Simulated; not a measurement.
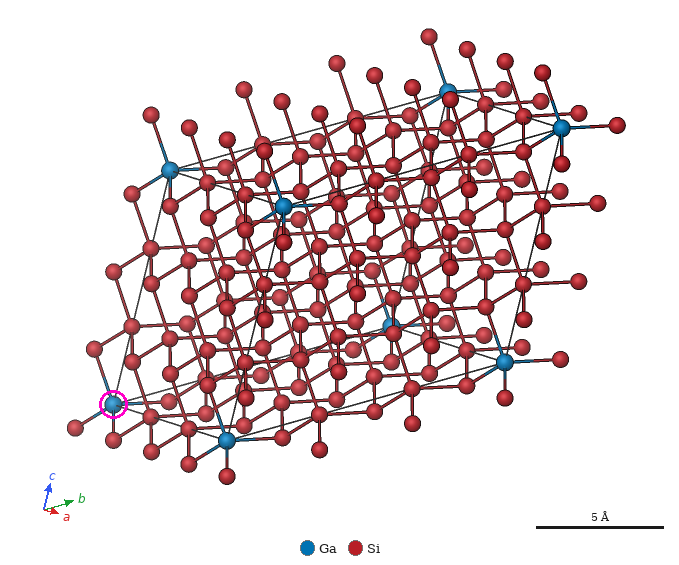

The image is a ball-and-stick drawing of a crystal, viewed slightly off an axis. Thin lines show the simulation cell, with boundary atoms drawn in all their periodic places. Outside the box, the atoms bonded to those within are drawn.

The box has a = 11.604 Å, b = 11.604 Å, c = 11.604 Å, α = 60.00°, β = 60.00°, γ = 60.00°.

A stick is drawn for Ga–Si up to 3.03 Å, Si–Si up to 2.58 Å (cut-off distances).

The composition is GaSi$_{53}$.

**How do the bonded atoms link up through the crystal?**

The bonds build a three-dimensional framework.

**Name the atom inside the ring and give its neighbours.**

It is the only gallium atom in the cell, bonded to four Si in a tetrahedral arrangement at about 2.4 Å.

The structure comes from a structure listed in the Materials Project, repeated into a supercell with a point defect put in. The atoms were relaxed in a fixed cell with the program, DFT PBE, scalar-relativistic, plane waves, PAW.

Timing: the PBE relaxation behind this (54 atoms in its input) took 22 min (wall time) on 8 threads of AMD EPYC (Zen 3), with a peak memory of 8.4 GiB. The host was shared, and the program was a development build.
